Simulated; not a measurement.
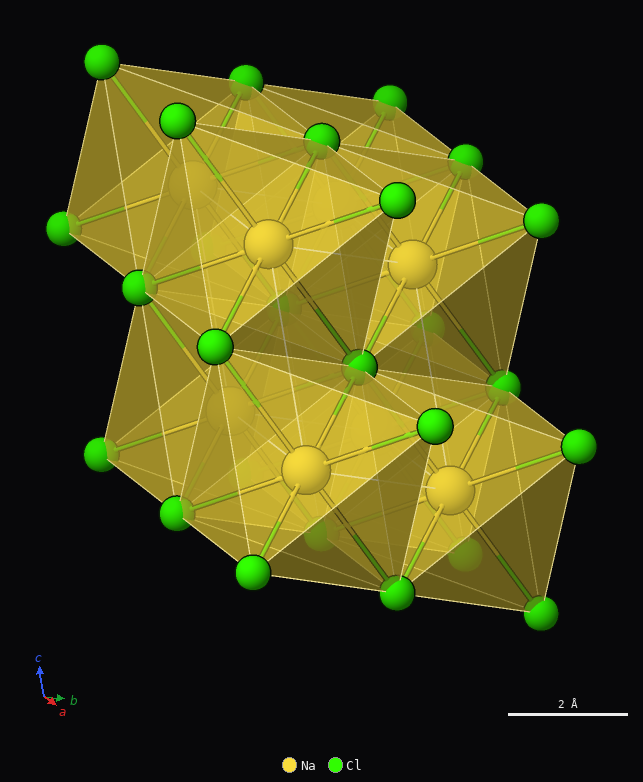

**Figure 1.** The structure as given in the input (polyhedral view of the reduced cell, seen slightly off an axis; polyhedra are completed across the faces of the cell).

Band-structure calculation of NaCl (part 1 of 2)

The run: band-structure calculation of NaCl (I4/mmm, 2 atoms in the cell). Method and program: DFT, HSE06, plane waves, PAW, no spin polarisation (unnamed code).

The structure derives from an entry of the Crystallography Open Database. The geometry comes from this level: r2SCAN (a point of a series of strains). It belongs to a series of runs on one base structure; here: uniaxial_y strain -0.7%.

## Log
```
Warning: output.stress: scf.convergence.dr2_threshold = 1e-7 eV (the SCF's general default) is looser than the 2e-10 eV advised for a printed stress (1e-10 eV for each atom of the cell: 2). What an SCF threshold leaves in a stress goes as its square root, and in the free energy as the threshold itself, and one threshold admits the most on a small cell: of the crystals measured, under no hybrid functional and no lock of the moments, on runs that ended without the residual-converged pass, on stresses that held no estimate of that error, the worst erred by over 100 MPa in a component at 1e-7 eV an atom and by under 5 at 1e-10. Set scf.convergence.dr2_threshold to 2e-10 eV or tighter. The threshold is an SCF's pass mark: one that does not reach it within its budget of iterations ends unconverged, or closes short of it on a stop that the run arms, and scf.convergence.dr2_threshold's page says what that costs each kind of run
Warning: output.stress: scf.exx.energy_threshold = 1e-6 eV is looser than the 2e-8 eV advised for a stress under a hybrid functional (1e-8 eV for each atom of the cell: 2). Every SCF of the exchange loop can meet its threshold on dr2 while the loop round them stops early: no threshold on dr2 bounds what that leaves in the stress. Set scf.exx.energy_threshold to 2e-8 eV or tighter. The threshold is the loop's pass mark: a loop that does not reach it within its budget of cycles ends unconverged, and scf.exx.energy_threshold's page has the law
scf.n_extra_bands = 4 over 8 filled bands (N_el = 16.0): the run solves 12 bands
Engine: dft, aarch64-unknown-linux-gnu
Pseudopotentials: kind: paw
Pseudopotential: Na, paw, valence charge 9, recommended cutoff 420 eV (normal), Na.paw
Pseudopotential: Cl, paw, valence charge 7, recommended cutoff 420 eV (normal), Cl.paw
Functional definition: HSE06
  parameter a = 0.25
  parameter omega = 0.11/bohr
  exchange = pbe_x - a*pbe_x_sr(omega) + a*exact_x_sr(omega)
  correlation = pbe_c
davidson cushion auto → on  (no smearing: the cushion is to keep the highest requested band from converging to the state above it; pin scf.eigensolver.cushion to override)
Crystal: 2 atoms, lattice volume = 43.742 Å³
Basis set: ecut = 420 eV, 869 PW (Γ), exchange–correlation on 54×54×54 points (8 copies of the dense FFT grid, shifted against one another)
Bands: 12, of which v1, the nominal top of the filled ones, is band 8 counted from 1 (7 counted from 0)
Symmetry: 16 space group operations
Space group: I4/mmm (ITA 139), of the structure as read, at distance tolerance 3.5e-5 Å
k-points: 30 of 216
Non-local potential: Na, projectors of the file, l = 0: 3, l = 1: 2, l = 2: 1
Non-local potential: Cl, projectors of the file, l = 0: 2, l = 1: 2, l = 2: 2
PAW form: soft (Blöchl's): semilocal exchange-correlation on the pseudo side does not see the compensation charge
PAW frozen core: Na, regenerated for the run's functional, and the local potential with it (the file was generated under x = pbe(κ = 0.804, μ = 0.2195149727645171), c = pbe(β = 0.06672455060314922))
PAW frozen core: Cl, regenerated for the run's functional, and the local potential with it (the file was generated under x = pbe(κ = 0.804, μ = 0.2195149727645171), c = pbe(β = 0.06672455060314922))
PAW one-centre angular grid: Na, 110 points (default); XC on 96 Gauss nodes
PAW one-centre angular grid: Cl, 110 points (default); XC on 64 Gauss nodes
Initial density: superposition of atomic densities (neutral atoms: chi_scale 0, normalization atom), corrected by the library's trained network
Initial wavefunctions: pseudopotential atomic-orbital guess
Functional: x = pbe(κ = 0.804, μ = 0.2195149727645171), c = pbe(β = 0.06672455060314922), warm-up for x = pbe(κ = 0.804, μ = 0.2195149727645171) + 0.25 (exact − pbe) at short range (hse, ω = 0.20786987370883472 Å⁻¹), c = pbe(β = 0.06672455060314922); HSE06 as pw.x's `hse` composes it (authors' and Libxc's form: `xc: wpbeh`)
SCF iter   1: F=—  HF=-2569.542602 eV  |F-HF|=—  |Δ(HF+E_count)|=         —  Δρ=6.05e-4  dr2=2.12e-4  ethr=1.77e-3  ⟨swp⟩=2.1  Hψ=2650  notcnv=0
preconditioner: auto → none  [insulator: Δε(μ)=5.193 eV  Ē_g=21.017 eV  n_scr=14 (ndim 8)  ℏωp=21.0 eV  f_vac=0.028]
iter 2 solved again at ethr=9.78e-9 eV; its pass at ethr=1.33e-6 eV (dr2=1.57e-6 eV) is discarded
SCF iter   2: F=-2569.542488 eV  HF=-2569.542493 eV  |F-HF|=4.62e-6  |Δ(HF+E_count)|=   1.09e-4  Δρ=8.02e-5  dr2=1.56e-6  ethr=9.78e-9  ⟨swp⟩=3.2  Hψ=2068  notcnv=0  defer=2
SCF 1 stopped early in 2 iterations: F = -2569.542488 eV  dr2 = 1.56e-6
  greatest PAW one-centre occupation: 0.999 electrons in one spin orbital (limit 2), on the Na atom at site 0 (counted from 0), in its partial waves of l = 0
Initial density: handed on by an earlier stage of this run
Initial wavefunctions: those handed on with the density
Functional: x = pbe(κ = 0.804, μ = 0.2195149727645171) + 0.25 (exact − pbe) at short range (hse, ω = 0.20786987370883472 Å⁻¹), c = pbe(β = 0.06672455060314922); HSE06 as pw.x's `hse` composes it (authors' and Libxc's form: `xc: wpbeh`)
Exchange kernel: α = 0.2500, screened, ω = 0.2079 Å⁻¹, Wigner–Seitz truncation, v(0) = 1046.5806 eV·Å³, q-mesh 6×6×6, nearest image of the exchange supercell L = 23.70 Å, pair-density grid 15×15×15, without the augmentation charges, whose exchange is taken in its separable form by FFT convolution over the k-point mesh (sized by the pseudopotential files, 24×24×24 at the most), smooth part of the exact exchange by density-matrix convolution
Frozen-core exchange: fock
SCF iter   1: F=—  HF=-2570.495974 eV  |F-HF|=—  |Δ(HF+E_count)|=         —  Δρ=4.92e-3  dr2=5.63e-3  ethr=9.74e-8  ⟨swp⟩=7.4  Hψ=2034  notcnv=0
preconditioner: auto → none  [insulator: Δε(μ)=6.551 eV  Ē_g=15.551 eV  n_scr=14 (ndim 8)  ℏωp=15.9 eV  f_vac=0.027]
SCF iter   2: F=—  HF=-2570.493045 eV  |F-HF|=—  |Δ(HF+E_count)|=   2.93e-3  Δρ=1.38e-3  dr2=6.47e-4  ethr=9.74e-8  ⟨swp⟩=4.1  Hψ=1429  notcnv=0
SCF iter   3: F=—  HF=-2570.494693 eV  |F-HF|=—  |Δ(HF+E_count)|=   1.65e-3  Δρ=6.87e-4  dr2=1.29e-4  ethr=9.74e-8  ⟨swp⟩=4.0  Hψ=1365  notcnv=0
SCF iter   4: F=—  HF=-2570.494657 eV  |F-HF|=—  |Δ(HF+E_count)|=   3.67e-5  Δρ=1.37e-4  dr2=5.96e-6  ethr=9.74e-8  ⟨swp⟩=3.0  Hψ=1200  notcnv=0
SCF iter   5: F=-2570.494658 eV  HF=-2570.494657 eV  |F-HF|=1.18e-6  |Δ(HF+E_count)|=   4.34e-7  Δρ=1.37e-5  dr2=8.29e-7  ethr=3.28e-8  ⟨swp⟩=3.0  Hψ=960  notcnv=0
SCF 2 stopped early in 5 iterations: F = -2570.494658 eV  dr2 = 8.29e-7
hybrid outer 1: dexx = +1.776e-3 eV, tail = 7.75e-6 eV
Exchange kernel: α = 0.2500, screened, ω = 0.2079 Å⁻¹, Wigner–Seitz truncation, v(0) = 1046.5806 eV·Å³, q-mesh 6×6×6, nearest image of the exchange supercell L = 23.70 Å, pair-density grid 15×15×15, without the augmentation charges, whose exchange is taken in its separable form by FFT convolution over the k-point mesh (sized by the pseudopotential files, 24×24×24 at the most), smooth part of the exact exchange by density-matrix convolution
Frozen-core exchange: fock
SCF iter   1: F=—  HF=-2570.494605 eV  |F-HF|=—  |Δ(HF+E_count)|=         —  Δρ=4.26e-5  dr2=4.30e-7  ethr=2.42e-7  ⟨swp⟩=2.0  Hψ=840  notcnv=0
preconditioner: auto → none  [insulator: Δε(μ)=6.585 eV  Ē_g=15.560 eV  n_scr=14 (ndim 8)  ℏωp=15.9 eV  f_vac=0.033]
SCF iter   2: F=-2570.494605 eV  HF=-2570.494605 eV  |F-HF|=4.47e-9  |Δ(HF+E_count)|=   1.61e-7  Δρ=5.66e-6  dr2=9.77e-9  ethr=2.42e-9  ⟨swp⟩=3.1  Hψ=1189  notcnv=0
SCF 3 converged in 2 iterations: F = -2570.494605 eV  dr2 = 9.77e-9
  Residual-converged pass: ⟨swp⟩=3.0  Hψ=877  notcnv=0  max |occ|·‖R‖ = 2.4e-6 eV (tolerance 2.4e-6 eV)  dr2=9.76e-9  dr2_onsite=3.48e-9  max |Δocc| = 0.0e0
```

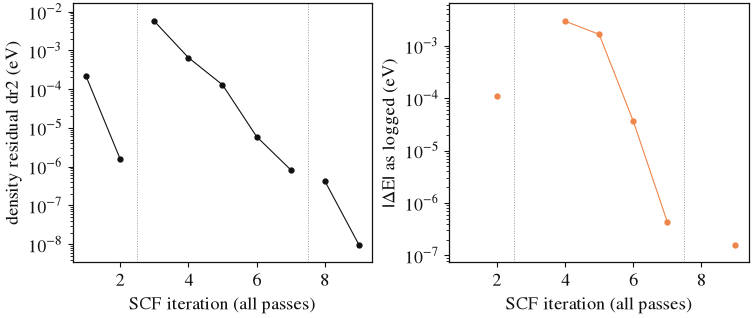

**Figure 2.** Convergence of the self-consistent field: density residual dr2 and size of the energy change against the SCF iteration. The run starts with a semilocal functional; after that each stretch between dotted lines is one SCF of the hybrid functional between two exact rebuilds of the exchange operator by the outer loop. Early passes are stopped at a loose threshold. The passes take 2, 5 and 2 iterations.

```
hybrid outer 2: dexx = +5.846e-8 eV, tail = 2.79e-8 eV, Δε = 2.73e-3 eV (about 2.47e-4 eV left of the loop's levels)
the search or the solves at the SCF's close seem to have found levels that the self-consistency loop had missed (the run counts 2). By its estimate they hold under 1e-12 electrons; where the run keeps them, the occupations were computed again with them
NSCF: frozen V_eff on 6 k-points
hybrid SCF converged: 2 outer / 7 inner (+2 warm-up), last move |dexx| = 5.85e-8 eV, tail = 2.79e-8 eV
Stability not checked: this state was not tested for a lower state beside it, because the functional holds exact exchange (a hybrid, or Hartree-Fock), whose exchange loop this test does not read (fock_operator; see scf.lower_state_search)
Free energy (F): -2570.494605 eV
Frozen-core exchange: fock
Harris-Foulkes:  -2570.494605 eV  (|F-HF|=4.47e-9)
Internal energy: -2570.494605 eV  (E = F + TS)
E sigma→0 (E₀):  -2570.494605 eV
Fermi energy:    0.306399 eV
--- Per-component energies (eV) ---
  E_band       = -269.446296
  E_kinetic    = 283.652554
  E_local      = -1519.262143  (includes V_loc(G=0)·N_el)
  E_nonlocal   = 143.667678
  E_hartree    = 536.227413
  E_xc         = -118.315996
  E_vxc        = -138.424256  (∫ρ·V_xc dr)
  E_exx        = -58.454192  (= α·E_x^exact, valence–valence)
  E_paw        = -893.875775  (= ΣΔE_a)
  E_vpaw       = 5.374298  (= ΣTr[D̂ρ^β])
  E_aug_tail   = 0.000071  (compensation charges beyond the density's cutoff)
  E_ewald      = -943.989152
  E_core_change = -0.145062  (= ΣΔE_core)
  E_smearing   = -0.000000  (= −TS)
  E_closure    = -0.000000  (closes the sum)
  Σ components = -2570.494605   (vs F -2570.494605, Δ=-4.55e-13)
--- Forces (eV/Å), atoms counted from 1 ---
  atom   1  Na     0.00000000     0.00000000    -0.00000000
  atom   2  Cl     0.00000000    -0.00000000     0.00000000
  max |Σ_I F_I| component: 1.46e-29 eV/Å
--- Stress (GPa, compression-positive) ---
        0.766215       0.000000       0.000000
        0.000000       1.076387       0.000000
        0.000000      -0.000000       0.766215
  P = ⅓ Tr σ = 0.8696 GPa (8.696 kbar)
--- Band table (eV; the first three rows and the last of 30) ---
  k-point 0: bands = ["-52.2951", "-22.4619", "-22.4619", "-22.4617", "-13.6009", "0.3004", "0.3064", "0.3064", "6.8916", "12.8690", "12.8690", "12.9194"]
  k-point 1: bands = ["-52.2949", "-22.4698", "-22.4624", "-22.4621", "-13.5081", "-0.3383", "0.2259", "0.2264", "7.7331", "12.0828", "13.1742", "13.2175"]
  k-point 2: bands = ["-52.2945", "-22.4856", "-22.4633", "-22.4629", "-13.3140", "-1.3718", "0.0734", "0.0793", "8.8218", "12.0187", "13.0112", "13.0803"]
  k-point 29: bands = ["-52.2939", "-22.4831", "-22.4707", "-22.4707", "-13.1499", "-1.5446", "-0.3762", "-0.3762", "9.3709", "9.6556", "13.4315", "16.9962"]
```

The HSE06 single point behind this (2 atoms in its input) took 17 s on 4 threads of Arm Neoverse V2, with a peak memory of 1 GiB. Command: `dft run input.yaml --threads 4 --pin off --max-ram 5529MiB --backend cpu --events-out ev --progress --plain --runs-dir out`. The host was shared with other jobs. The unnamed code was a development build.
